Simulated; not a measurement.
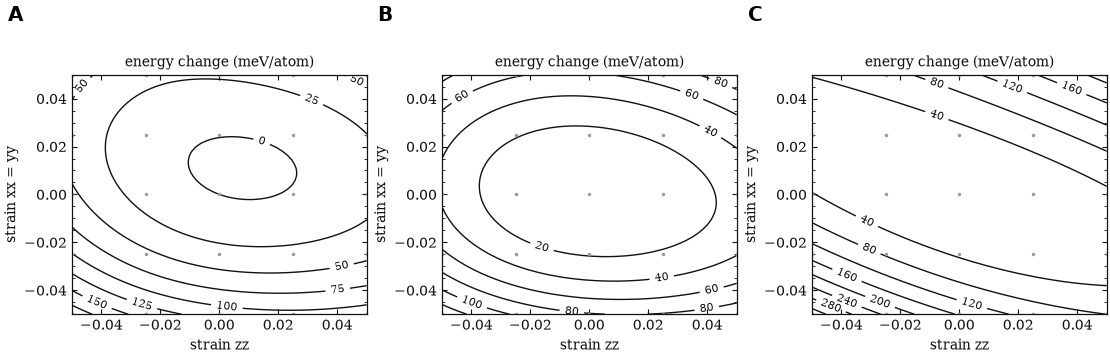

Each panel shows the map of the energy change over strain zz and strain xx = yy for one of these solids: GaP, P6_3mc (No. 186), 20.9 Å³/atom; Pt, Fm-3m (No. 225), 15.6 Å³/atom; Si, P6/mmm (No. 191), 14.7 Å³/atom.

Computed with an electronic-structure code: biaxial strain in the xy plane and strain along z of a crystal, fractional coordinates fixed, by plane-wave density functional theory with PAW datasets, free energies less that of the undisturbed cell, pressure positive in compression. Level: PBE, no spin polarisation.

Q: Match the panels to the solids.

A: A is Si (energy change from 0 meV/atom to 192 meV/atom); B is GaP (energy change from 0 meV/atom to 135 meV/atom); C is Pt (energy change from 0 meV/atom to 343 meV/atom).

For Si, limits of the calculation: reference crystal is not relaxed.

Run times: 75 of the runs behind this (PBE single point) took 2.4 to 17 s of wall time each (median 6.6 s), on 1 to 2 threads of Intel Xeon at 2.5 GHz (Skylake/Cascade Lake) or Intel Xeon at 2.7 GHz. The hosts were shared, and the program was a development build.
